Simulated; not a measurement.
Geometry relaxation, with input and output: C$_{49}$H$_{4}$O (part 1 of 6)

C$_{49}$H$_{4}$O (slab, 54 atoms in the cell), computed with DFT PBE+D3(BJ), scalar-relativistic, plane waves, PAW, no spin polarisation.

The structure derives from an entry of the Crystallography Open Database. The input holds or restrains some coordinates. It belongs to a series of runs on one base structure; here: 1 MeOH a cell, upright, over a top C site.

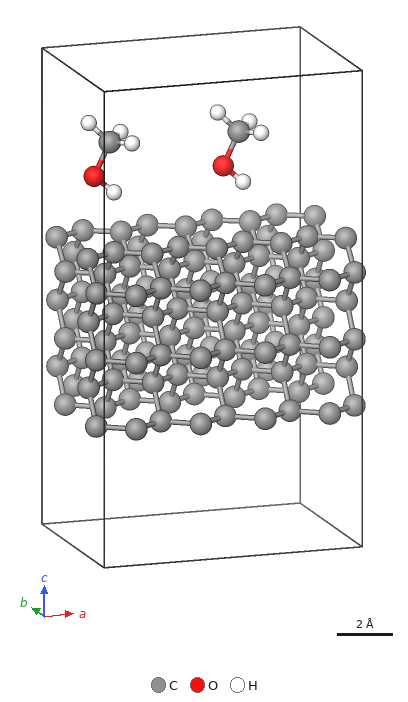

*The input geometry (ball-and-stick view of the 2 × 1 repeat of the cell, with the vacuum cut short, seen slightly off an axis). An atom can appear more than once, as a periodic image.*

Input
```yaml
crystal:
  lattice:
    - [5.0301999808, 0.0, 0.0]
    - [0.0, 7.1137770343, 0.0]
    - [0.0, 0.0, 26.977949976]
  atoms:
    - { symbol: C, position: [0.25, 0.5, 0.2965384696] }
    - { symbol: C, position: [0.25, 0.0, 0.2965384696] }
    - { symbol: C, position: [0.75, 0.5, 0.2965384696] }
    - { symbol: C, position: [0.75, 0.0, 0.2965384696] }
    - { symbol: C, position: [0.5, 0.625, 0.2965384696] }
    - { symbol: C, position: [0.5, 0.125, 0.2965384696] }
    - { symbol: C, position: [0.0, 0.625, 0.2965384696] }
    - { symbol: C, position: [0.0, 0.125, 0.2965384696] }
    - { symbol: C, position: [0.5, 0.75, 0.3431524636] }
    - { symbol: C, position: [0.5, 0.25, 0.3431524636] }
    - { symbol: C, position: [0.0, 0.75, 0.3431524636] }
    - { symbol: C, position: [0.0, 0.25, 0.3431524636] }
    - { symbol: C, position: [0.75, 0.875, 0.3431524636] }
    - { symbol: C, position: [0.75, 0.375, 0.3431524636] }
    - { symbol: C, position: [0.25, 0.875, 0.3431524636] }
    - { symbol: C, position: [0.25, 0.375, 0.3431524636] }
    - { symbol: C, position: [0.75, 0.0, 0.3897664574] }
    - { symbol: C, position: [0.75, 0.5, 0.3897664574] }
    - { symbol: C, position: [0.25, 0.0, 0.3897664574] }
    - { symbol: C, position: [0.25, 0.5, 0.3897664574] }
    - { symbol: C, position: [0.0, 0.125, 0.3897664574] }
    - { symbol: C, position: [0.0, 0.625, 0.3897664574] }
    - { symbol: C, position: [0.5, 0.125, 0.3897664574] }
    - { symbol: C, position: [0.5, 0.625, 0.3897664574] }
    - { symbol: C, position: [0.0, 0.2505611707, 0.4361361909] }
    - { symbol: C, position: [0.0, 0.7505611707, 0.4361361909] }
    - { symbol: C, position: [0.5, 0.2505611707, 0.4361361909] }
    - { symbol: C, position: [0.5, 0.7505611707, 0.4361361909] }
    - { symbol: C, position: [0.25, 0.3744388293, 0.4361361909] }
    - { symbol: C, position: [0.25, 0.8744388293, 0.4361361909] }
    - { symbol: C, position: [0.75, 0.3744388293, 0.4361361909] }
    - { symbol: C, position: [0.75, 0.8744388293, 0.4361361909] }
    - { symbol: C, position: [0.25, 0.5046180763, 0.4842040997] }
    - { symbol: C, position: [0.25, 0.0046180763, 0.4842040997] }
    - { symbol: C, position: [0.75, 0.5046180763, 0.4842040997] }
    - { symbol: C, position: [0.75, 0.0046180763, 0.4842040997] }
    - { symbol: C, position: [0.5, 0.6203819237, 0.4842040997] }
    - { symbol: C, position: [0.5, 0.1203819237, 0.4842040997] }
    - { symbol: C, position: [0.0, 0.6203819237, 0.4842040997] }
    - { symbol: C, position: [0.0, 0.1203819237, 0.4842040997] }
    - { symbol: C, position: [0.5, 0.7646741098, 0.5236821274] }
    - { symbol: C, position: [0.5, 0.2646741098, 0.5236821274] }
    - { symbol: C, position: [0.0, 0.7646741098, 0.5236821274] }
    - { symbol: C, position: [0.0, 0.2646741098, 0.5236821274] }
    - { symbol: C, position: [0.75, 0.8603258902, 0.5236821274] }
    - { symbol: C, position: [0.75, 0.3603258902, 0.5236821274] }
    - { symbol: C, position: [0.25, 0.8603258902, 0.5236821274] }
    - { symbol: C, position: [0.25, 0.3603258902, 0.5236821274] }
    - { symbol: C, position: [0.2183141803, 0.3623168619, 0.6792981028] }
    - { symbol: O, position: [0.101535892, 0.3696705199, 0.6322967554] }
    - { symbol: H, position: [0.3262241476, 0.2272137202, 0.6841909876] }
    - { symbol: H, position: [0.06052701, 0.3722554623, 0.7079140651] }
    - { symbol: H, position: [0.3582885486, 0.4818143462, 0.6841909876] }
    - { symbol: H, position: [0.25, 0.3603258902, 0.6081955913] }
basis:
  ecutwfc: 420
kpoints:
  mp_grid: { grid: [3, 2, 1] }
hamiltonian:
  xc: pbe
  dispersion: d3bj
scf:
  occupations: { method: gaussian, width: 0.05 }
output:
  forces: true
  eigenvalues: true
  write_density: true
  write_potential: true
  elf: true
  volumetric_format: npy
relax:
  adjacent_minimum: "off"
  f_tol: 0.04
  max_steps: 100
  constraints:
    - { sites: [0, 1, 2, 3, 4, 5, 6, 7, 8, 9, 10, 11, 12, 13, 14, 15, 16, 17, 18, 19, 20, 21, 22, 23] }
efield:
  axis: 3
  dipole_correction: true
  ramp_width: 0.04
```

Hardware: 4 threads of Arm Neoverse V2, 24 GiB of memory available, shared host.

Run as:
```bash
dft run input.yaml --threads 4 --pin off --max-ram 10240MiB --backend cpu --events-out ev --progress --plain --runs-dir out
```

What the program printed
```
Engine: dft, aarch64-unknown-linux-gnu
Pseudopotentials: kind: paw
Pseudopotential: C, paw, valence charge 4, recommended cutoff 420 eV (normal), C.paw
Pseudopotential: O, paw, valence charge 6, recommended cutoff 420 eV (normal), O.paw
Pseudopotential: H, paw, valence charge 1, recommended cutoff 420 eV (normal), H.paw
Functional definition: PBE
  parameter kappa = 0.804
  parameter beta = 0.06672455060314922
  exchange = pbe_x(kappa = kappa, mu = beta*pi^2/3)
  correlation = pbe_c(beta = beta)
Crystal: 54 atoms, lattice volume = 965.371 Å³
Basis set: ecut = 420 eV, 18909 PW (Γ), exchange–correlation on 72×96×384 points (8 copies of the dense FFT grid, shifted against one another)
Bands: 157, of which v1, the nominal top of the filled ones, is band 103 counted from 1 (102 counted from 0)
Symmetry: 1 space group operations
Space group: P1 (ITA 1), of the structure as read, at distance tolerance 9.9e-5 Å
k-points: 4 of 6 (time reversal used)
Non-local potential: C, projectors of the file, l = 0: 2, l = 1: 2, l = 2: 1
Non-local potential: O, projectors of the file, l = 0: 2, l = 1: 2, l = 2: 1
Non-local potential: H, projectors of the file, l = 0: 2, l = 1: 1
PAW form: soft (Blöchl's): semilocal exchange-correlation on the pseudo side does not see the compensation charge
PAW one-centre angular grid: C, 110 points (default); XC on 64 Gauss nodes
PAW one-centre angular grid: O, 110 points (default); XC on 64 Gauss nodes
PAW one-centre angular grid: H, 110 points (default); XC on 64 Gauss nodes
Initial density: superposition of atomic densities (neutral atoms: chi_scale 0, normalization atom), corrected by the library's trained network
Initial wavefunctions: pseudopotential atomic-orbital guess
Functional: x = pbe(κ = 0.804, μ = 0.2195149727645171), c = pbe(β = 0.06672455060314922)
SCF iter   1: F=—  HF=-12901.990231 eV  |F-HF|=—  |Δ(HF+E_count)|=         —  Δρ=1.03e-2  dr2=5.29e0  ethr=1.77e-3  p=0.184 e·Å  D=3.45e-2 V/Å  ΔV_dip=-0.93 eV  dr2_dipole=5.05e-1  V_vac-E_F(+/−)=4.28/5.22 eV  ⟨swp⟩=10.5  Hψ=4202  notcnv=0  defer=121
efield: sawtooth ramp at fractional position 0.9822 (placed from the atoms, in the widest stretch of the axis that holds none; the zero of the levels goes with the place), width 0.0400; the density the first Hamiltonian is built on has a dipole p = 0.184 e·Å; the dipole correction subtracts the counter field D = 3.45e-2 V/Å, which shifts the + side's vacuum level by -0.93 eV against the − side's; the planar-averaged density in the ramp window peaks in size at 5.9e-6 e/Å³
preconditioner: auto → LDOS  [insulator: Δε(μ)=0.149 eV  Ē_g=15.132 eV  σ=0.050 eV  W_gap=0.77  n_scr=152 (ndim 8)  ℏωp=17.2 eV  f_vac=0.602  D(μ)=14.51/eV (n_scr^D=74)  ε∞_Penn≈2.3  β→1.0]
SCF iter   2: F=—  HF=-12901.493001 eV  |F-HF|=—  |Δ(HF+E_count)|=   4.97e-1  Δρ=6.29e-3  dr2=1.18e0  ethr=1.77e-3  p=0.092 e·Å  D=1.72e-2 V/Å  ΔV_dip=-0.46 eV  dr2_dipole=2.93e-1  V_vac-E_F(+/−)=5.18/5.65 eV  ⟨swp⟩=2.5  Hψ=945  notcnv=0  defer=184
SCF iter   3: F=—  HF=-12901.400817 eV  |F-HF|=—  |Δ(HF+E_count)|=   9.22e-2  Δρ=3.55e-3  dr2=2.48e-1  ethr=5.75e-4  p=0.112 e·Å  D=2.09e-2 V/Å  ΔV_dip=-0.56 eV  dr2_dipole=2.36e-2  V_vac-E_F(+/−)=5.17/5.73 eV  ⟨swp⟩=2.0  Hψ=1035  notcnv=0  defer=184
SCF iter   4: F=—  HF=-12901.393313 eV  |F-HF|=—  |Δ(HF+E_count)|=   7.50e-3  Δρ=3.54e-3  dr2=1.77e-1  ethr=1.20e-4  p=0.161 e·Å  D=3.02e-2 V/Å  ΔV_dip=-0.82 eV  dr2_dipole=1.12e-3  V_vac-E_F(+/−)=5.02/5.83 eV  ⟨swp⟩=3.0  Hψ=1062  notcnv=0  defer=185
SCF iter   5: F=—  HF=-12901.358029 eV  |F-HF|=—  |Δ(HF+E_count)|=   3.53e-2  Δρ=1.27e-3  dr2=2.48e-2  ethr=8.58e-5  p=0.149 e·Å  D=2.79e-2 V/Å  ΔV_dip=-0.75 eV  dr2_dipole=2.84e-3  V_vac-E_F(+/−)=5.15/5.91 eV  ⟨swp⟩=3.0  Hψ=1197  notcnv=0  defer=185
SCF iter   6: F=—  HF=-12901.356388 eV  |F-HF|=—  |Δ(HF+E_count)|=   1.64e-3  Δρ=6.02e-4  dr2=4.60e-3  ethr=1.21e-5  p=0.170 e·Å  D=3.19e-2 V/Å  ΔV_dip=-0.86 eV  dr2_dipole=4.18e-5  V_vac-E_F(+/−)=5.10/5.96 eV  ⟨swp⟩=2.0  Hψ=849  notcnv=0  defer=185
SCF iter   7: F=—  HF=-12901.355848 eV  |F-HF|=—  |Δ(HF+E_count)|=   5.40e-4  Δρ=1.75e-4  dr2=3.03e-4  ethr=2.23e-6  p=0.172 e·Å  D=3.22e-2 V/Å  ΔV_dip=-0.87 eV  dr2_dipole=5.13e-8  V_vac-E_F(+/−)=5.10/5.97 eV  ⟨swp⟩=2.0  Hψ=847  notcnv=0  defer=185
SCF iter   8: F=-12901.355898 eV  HF=-12901.355893 eV  |F-HF|=4.98e-6  |Δ(HF+E_count)|=   4.51e-5  Δρ=5.57e-5  dr2=2.77e-5  ethr=1.94e-8  p=0.172 e·Å  D=3.23e-2 V/Å  ΔV_dip=-0.87 eV  dr2_dipole=1.74e-8  V_vac-E_F(+/−)=5.10/5.97 eV  ⟨swp⟩=35.0  Hψ=9509  notcnv=0
SCF 1 converged in 8 iterations: F = -12901.355898 eV  dr2 = 2.77e-5
  greatest PAW one-centre occupation: 0.865 electrons in one spin orbital (limit 2), on the O atom at site 49 (counted from 0), in its partial waves of l = 0
relax step   1: F+E_penalty+E_count = -12901.35589834 eV  Δ(F+E_penalty+E_count) = +0.000e0 eV  max|allowed force component| = 1.232e0 eV/Å  Δτ_max = 0.0000 Å  (8 SCF iters, dr2 threshold 4.00e-5 eV, accepted)
Initial density: handed on by an earlier stage of this run
Initial wavefunctions: those handed on with the density
iter 1 solved again at ethr=3.28e-4 eV; its pass at ethr=3.10e-3 eV (dr2=6.75e-1 eV) is discarded
SCF iter   1: F=—  HF=-12901.556612 eV  |F-HF|=—  |Δ(HF+E_count)|=         —  Δρ=1.33e-2  dr2=6.81e-1  ethr=3.28e-4  p=0.172 e·Å  D=3.23e-2 V/Å  ΔV_dip=-0.87 eV  dr2_dipole=9.09e-4  V_vac-E_F(+/−)=5.10/5.97 eV  ⟨swp⟩=1.0  Hψ=2497  notcnv=0  defer=135
efield: sawtooth ramp at fractional position 0.9822 (handed on by an earlier solve), width 0.0400; the density the first Hamiltonian is built on has a dipole p = 0.172 e·Å; the dipole correction subtracts the counter field D = 3.23e-2 V/Å, which shifts the + side's vacuum level by -0.87 eV against the − side's; the planar-averaged density in the ramp window peaks in size at 9.4e-7 e/Å³
preconditioner: auto → LDOS  [insulator: Δε(μ)=0.106 eV  Ē_g=15.342 eV  σ=0.050 eV  W_gap=0.67  n_scr=152 (ndim 8)  ℏωp=17.2 eV  f_vac=0.603  D(μ)=12.64/eV (n_scr^D=52)  ε∞_Penn≈2.3  β→1.0]
SCF iter   2: F=—  HF=-12901.542913 eV  |F-HF|=—  |Δ(HF+E_count)|=   1.37e-2  Δρ=6.63e-3  dr2=3.93e-1  ethr=3.28e-4  p=0.033 e·Å  D=6.16e-3 V/Å  ΔV_dip=-0.17 eV  dr2_dipole=2.19e-3  V_vac-E_F(+/−)=5.81/5.97 eV  ⟨swp⟩=4.0  Hψ=1269  notcnv=0  defer=135
SCF iter   3: F=—  HF=-12901.412664 eV  |F-HF|=—  |Δ(HF+E_count)|=   1.30e-1  Δρ=1.73e-3  dr2=3.62e-2  ethr=1.91e-4  p=0.127 e·Å  D=2.38e-2 V/Å  ΔV_dip=-0.64 eV  dr2_dipole=7.96e-3  V_vac-E_F(+/−)=5.33/5.97 eV  ⟨swp⟩=3.0  Hψ=1403  notcnv=0  defer=152
SCF iter   4: F=—  HF=-12901.410310 eV  |F-HF|=—  |Δ(HF+E_count)|=   2.35e-3  Δρ=4.42e-4  dr2=5.82e-3  ethr=1.76e-5  p=0.157 e·Å  D=2.94e-2 V/Å  ΔV_dip=-0.79 eV  dr2_dipole=2.06e-3  V_vac-E_F(+/−)=5.18/5.97 eV  ⟨swp⟩=3.0  Hψ=876  notcnv=0  defer=152
SCF iter   5: F=—  HF=-12901.410144 eV  |F-HF|=—  |Δ(HF+E_count)|=   1.66e-4  Δρ=1.53e-4  dr2=2.11e-4  ethr=2.82e-6  p=0.154 e·Å  D=2.89e-2 V/Å  ΔV_dip=-0.78 eV  dr2_dipole=3.65e-9  V_vac-E_F(+/−)=5.19/5.97 eV  ⟨swp⟩=2.0  Hψ=933  notcnv=0  defer=149
SCF iter   6: F=-12901.410127 eV  HF=-12901.410119 eV  |F-HF|=7.99e-6  |Δ(HF+E_count)|=   2.49e-5  Δρ=3.73e-5  dr2=9.43e-6  ethr=4.60e-8  p=0.152 e·Å  D=2.84e-2 V/Å  ΔV_dip=-0.77 eV  dr2_dipole=2.44e-8  V_vac-E_F(+/−)=5.21/5.97 eV  ⟨swp⟩=27.0  Hψ=8065  notcnv=0
SCF 2 converged in 6 iterations: F = -12901.410127 eV  dr2 = 9.43e-6
[... from here on the iterations of each SCF are left out, up to the last one ...]
relax step   2: F+E_penalty+E_count = -12901.41012680 eV  Δ(F+E_penalty+E_count) = -5.423e-2 eV  max|allowed force component| = 5.031e-1 eV/Å  Δτ_max = 0.1974 Å  (6 SCF iters, dr2 threshold 9.49e-5 eV, accepted)
[... from here on the SCF iterations and repeated set-up lines of each step are left out, up to the last step ...]
SCF 3 converged in 5 iterations: F = -12901.420431 eV  dr2 = 6.76e-6
relax step   3: F+E_penalty+E_count = -12901.42043096 eV  Δ(F+E_penalty+E_count) = -1.030e-2 eV  max|allowed force component| = 7.646e-2 eV/Å  Δτ_max = 0.1343 Å  (5 SCF iters, dr2 threshold 1.58e-5 eV, accepted)
SCF 4 converged in 8 iterations: F = -12901.424771 eV  dr2 = 4.88e-8
relax step   4: F+E_penalty+E_count = -12901.42477142 eV  Δ(F+E_penalty+E_count) = -4.340e-3 eV  max|allowed force component| = 9.602e-2 eV/Å  Δτ_max = 0.1431 Å  (8 SCF iters, accepted)
SCF 5 converged in 8 iterations: F = -12901.427565 eV  dr2 = 7.14e-8
relax step   5: F+E_penalty+E_count = -12901.42756511 eV  Δ(F+E_penalty+E_count) = -2.794e-3 eV  max|allowed force component| = 2.542e-1 eV/Å  Δτ_max = 0.1647 Å  (8 SCF iters, accepted)
SCF 6 converged in 5 iterations: F = -12901.432039 eV  dr2 = 3.91e-6
relax step   6: F+E_penalty+E_count = -12901.43203880 eV  Δ(F+E_penalty+E_count) = -4.474e-3 eV  max|allowed force component| = 1.502e-1 eV/Å  Δτ_max = 0.0750 Å  (5 SCF iters, dr2 threshold 6.46e-5 eV, accepted)
SCF 7 converged in 8 iterations: F = -12901.439315 eV  dr2 = 8.24e-8
relax step   7: F+E_penalty+E_count = -12901.43931524 eV  Δ(F+E_penalty+E_count) = -7.276e-3 eV  max|allowed force component| = 8.765e-2 eV/Å  Δτ_max = 0.1963 Å  (8 SCF iters, dr2 threshold 7.86e-6 eV, accepted)
SCF 8 converged in 7 iterations: F = -12901.446524 eV  dr2 = 2.80e-7
relax step   8: F+E_penalty+E_count = -12901.44652427 eV  Δ(F+E_penalty+E_count) = -7.209e-3 eV  max|allowed force component| = 1.573e-1 eV/Å  Δτ_max = 0.1929 Å  (7 SCF iters, dr2 threshold 2.62e-6 eV, accepted)
SCF 9 converged in 8 iterations: F = -12901.453248 eV  dr2 = 5.94e-8
relax step   9: F+E_penalty+E_count = -12901.45324803 eV  Δ(F+E_penalty+E_count) = -6.724e-3 eV  max|allowed force component| = 2.670e-1 eV/Å  Δτ_max = 0.1957 Å  (8 SCF iters, dr2 threshold 8.44e-6 eV, accepted)
SCF 10 converged in 6 iterations: F = -12901.458019 eV  dr2 = 6.63e-6
relax step  10: F+E_penalty+E_count = -12901.45801930 eV  Δ(F+E_penalty+E_count) = -4.771e-3 eV  max|allowed force component| = 3.559e-1 eV/Å  Δτ_max = 0.1997 Å  (6 SCF iters, dr2 threshold 7.13e-5 eV, accepted)
SCF 11 converged in 5 iterations: F = -12901.467104 eV  dr2 = 7.10e-6
relax step  11: F+E_penalty+E_count = -12901.46710371 eV  Δ(F+E_penalty+E_count) = -9.084e-3 eV  max|allowed force component| = 1.613e-1 eV/Å  Δτ_max = 0.0929 Å  (5 SCF iters, dr2 threshold 1.00e-4 eV, accepted)
SCF 12 converged in 9 iterations: F = -12901.461972 eV  dr2 = 2.13e-7
relax step  12: F+E_penalty+E_count = -12901.46197199 eV  Δ(F+E_penalty+E_count) = +5.132e-3 eV  max|allowed force component| = 2.933e-1 eV/Å  Δτ_max = 0.1115 Å  (9 SCF iters, dr2 threshold 5.34e-6 eV, rejected (line search))
SCF 13 converged in 10 iterations: F = -12901.471467 eV  dr2 = 1.21e-8
relax step  13: F+E_penalty+E_count = -12901.47146730 eV  Δ(F+E_penalty+E_count) = -4.364e-3 eV  max|allowed force component| = 3.023e-2 eV/Å  Δτ_max = 0.0543 Å  (10 SCF iters, accepted)
SCF 14 converged in 10 iterations: F = -12901.475910 eV  dr2 = 1.15e-8
relax step  14: F+E_penalty+E_count = -12901.47590964 eV  Δ(F+E_penalty+E_count) = -4.442e-3 eV  max|allowed force component| = 2.752e-2 eV/Å  Δτ_max = 0.0976 Å  (10 SCF iters, accepted)
SCF 15 converged in 9 iterations: F = -12901.481311 eV  dr2 = 6.12e-8
relax step  15: F+E_penalty+E_count = -12901.48131141 eV  Δ(F+E_penalty+E_count) = -5.402e-3 eV  max|allowed force component| = 3.842e-2 eV/Å  Δτ_max = 0.1483 Å  (9 SCF iters, accepted)
SCF 16 converged in 9 iterations: F = -12901.486888 eV  dr2 = 7.34e-8
relax step  16: F+E_penalty+E_count = -12901.48688829 eV  Δ(F+E_penalty+E_count) = -5.577e-3 eV  max|allowed force component| = 6.253e-2 eV/Å  Δτ_max = 0.1948 Å  (9 SCF iters, accepted)
SCF 17 converged in 7 iterations: F = -12901.492002 eV  dr2 = 4.29e-7
relax step  17: F+E_penalty+E_count = -12901.49200244 eV  Δ(F+E_penalty+E_count) = -5.114e-3 eV  max|allowed force component| = 8.706e-2 eV/Å  Δτ_max = 0.1964 Å  (7 SCF iters, dr2 threshold 3.91e-6 eV, accepted)
SCF 18 converged in 6 iterations: F = -12901.497356 eV  dr2 = 2.98e-6
relax step  18: F+E_penalty+E_count = -12901.49735605 eV  Δ(F+E_penalty+E_count) = -5.354e-3 eV  max|allowed force component| = 1.066e-1 eV/Å  Δτ_max = 0.1950 Å  (6 SCF iters, dr2 threshold 7.58e-6 eV, accepted)
SCF 19 converged in 6 iterations: F = -12901.502307 eV  dr2 = 1.68e-6
relax step  19: F+E_penalty+E_count = -12901.50230729 eV  Δ(F+E_penalty+E_count) = -4.951e-3 eV  max|allowed force component| = 1.382e-1 eV/Å  Δτ_max = 0.1952 Å  (6 SCF iters, dr2 threshold 1.14e-5 eV, accepted)
SCF 20 converged in 6 iterations: F = -12901.506703 eV  dr2 = 2.35e-6
relax step  20: F+E_penalty+E_count = -12901.50670343 eV  Δ(F+E_penalty+E_count) = -4.396e-3 eV  max|allowed force component| = 1.218e-1 eV/Å  Δτ_max = 0.1980 Å  (6 SCF iters, dr2 threshold 1.91e-5 eV, accepted)
SCF 21 converged in 6 iterations: F = -12901.510337 eV  dr2 = 1.71e-6
relax step  21: F+E_penalty+E_count = -12901.51033655 eV  Δ(F+E_penalty+E_count) = -3.633e-3 eV  max|allowed force component| = 2.112e-1 eV/Å  Δτ_max = 0.1947 Å  (6 SCF iters, dr2 threshold 1.15e-5 eV, accepted)
SCF 22 converged in 6 iterations: F = -12901.513063 eV  dr2 = 1.66e-6
relax step  22: F+E_penalty+E_count = -12901.51306271 eV  Δ(F+E_penalty+E_count) = -2.726e-3 eV  max|allowed force component| = 2.255e-1 eV/Å  Δτ_max = 0.1565 Å  (6 SCF iters, dr2 threshold 3.47e-5 eV, accepted)
SCF 23 converged in 6 iterations: F = -12901.515989 eV  dr2 = 2.72e-6
```

The PBE+D3(BJ) relaxation behind this (54 atoms in its input) took 17 min (wall time) on 4 threads of Arm Neoverse V2. The machine was shared, and the program was a development build.
